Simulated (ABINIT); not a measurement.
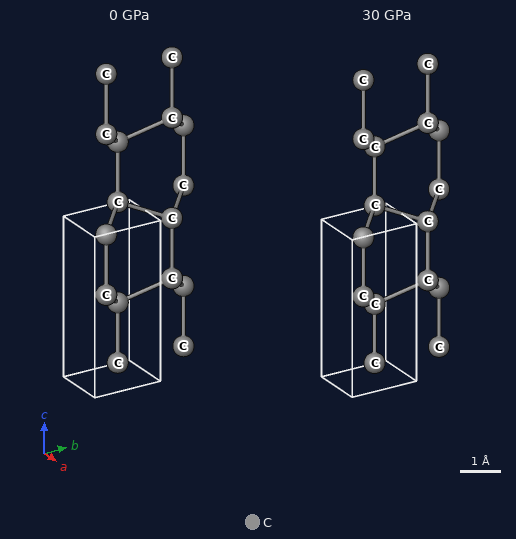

A crystal of C (set up in P6_3/mmc), relaxed (cell and atoms) at several target pressures. The picture shows the first and the last member. The picture is a ball-and-stick view of the cell of the calculation, repeated 1 × 2 × 2 with one cell outlined, seen slightly off an axis.

Computed with ABINIT 10.8.3: PBE, JTH PAW PBE v2.0. Settings: plane-wave cutoff 517 eV; k-point mesh 12 × 12 × 7; occupations fermi-dirac; smearing width 0.05 eV; no spin polarisation.

| pressure (GPa) | volume (Å³/atom) | a (Å) | c (Å) |
| --- | --- | --- | --- |
| 0 | 5.701 | 2.510 | 4.178 |
| 5 | 5.637 | 2.501 | 4.163 |
| 10 | ? | ? | ? |
| 20 | 5.463 | 2.475 | 4.120 |
| 30 | 5.360 | 2.459 | 4.094 |

### One row is withheld. What does the calculation give there?

Murnaghan's form V = V₀(1 + B′P/B₀)^(−1/B′), with V₀ = 5.701 Å³ from the row at zero pressure, fits the other rows with B₀ = 433 GPa and B′ = 3.68 (largest miss 0.000 Å³). At 10 GPa it gives 5.701 × (1 + 3.68 × 10/433)^(−1/3.68) = 5.576 Å³ per atom. The calculation gives 5.576 Å³/atom (a = 2.492 Å, c = 4.148 Å). The estimate is right to the digits shown. From the first member to the last: C–C 1.565 → 1.532 Å, C–C 1.541 → 1.510 Å.

The whole series:

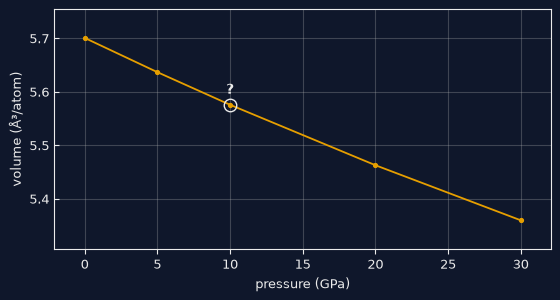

Whether another phase lies lower wasn't checked.

Cost: 5 timed runs behind this (PBE cell relaxation; inputs of 4 atoms) needed 66 to 78 s of wall time each (median 68 s), on one thread of Intel Xeon Platinum 8488C (Sapphire Rapids). Launch command: `abinit run.abi > log 2>&1`. The hosts were shared, so the times are rough.
